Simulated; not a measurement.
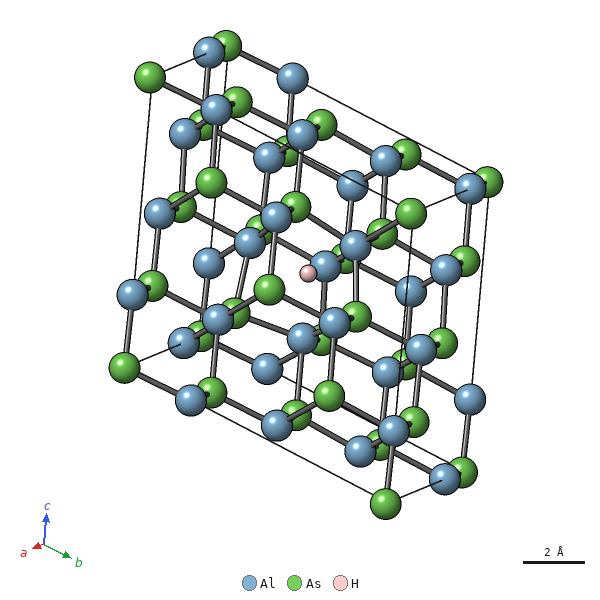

Shown here is a ball-and-stick view of the crystal, taken slightly off an axis. The edges of the supercell are marked. The host is AlAs, in a cell of 32 sites, and the cell carries a charge of -1.

**Where does the cell differ from the host, and how?**

An interstitial hydrogen atom. It has no bonds drawn to it.

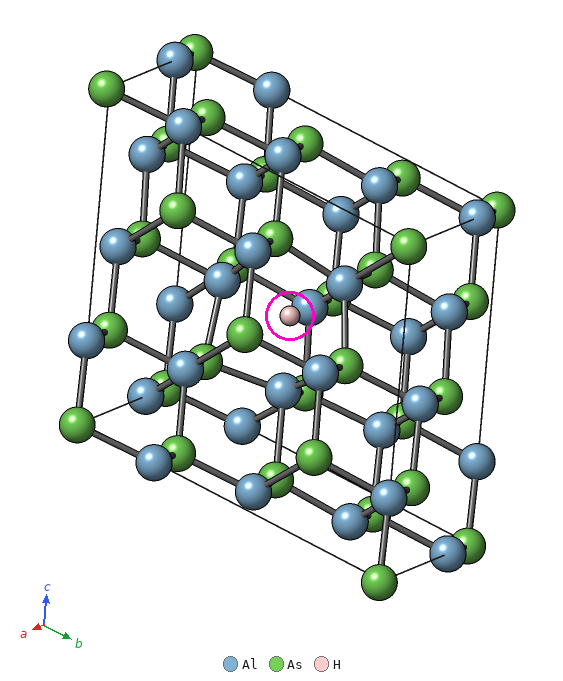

The same cell with a ring at the defect's site.

The atoms were relaxed in the host's cell with DFT PBE, scalar-relativistic, plane waves, PAW.

A run of the PBE relaxation behind this took 27 s of wall time on 4 threads of Intel Xeon Platinum 8488C (Sapphire Rapids). Shared machine; development build.
